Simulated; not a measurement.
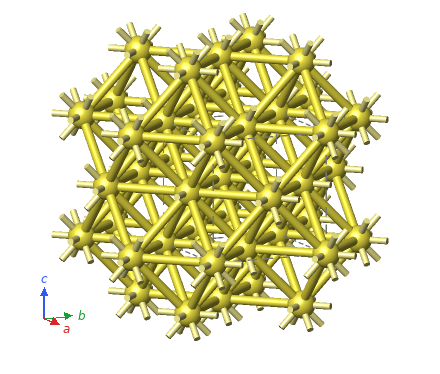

A cut-out of a periodic net derived from a crystal structure. Nodes are coloured by topological kind. Edges to nodes outside the piece are drawn as stubs.

**Describe the net.**

A uninodal 12-connected, three-periodic net. It is the fcu net, known from cubic close packing.

**Give point symbol and coordination sequence.**

3^24.4^36.5^6, sequence 12, 42, 92, 162, 252, 362.

Origin of the net. The compound is TmGa₃ (space group Pm-3m, No. 221), taken as a calculation's input that goes back to an entry of the Crystallography Open Database (an earlier step may have relaxed or displaced it). Bonds are taken as Ga–Ga below 3.3 Å and Ga–Tm below 3.3 Å; no other contact counts. Simplification: prune 0- and 1-connected atoms, fold 2-connected ones into links. Tm and Ga are 12-connected nodes.

The calculation behind this (4 atoms in its input) took 21 min of wall time on one thread (processor not recorded). The program was a development build.
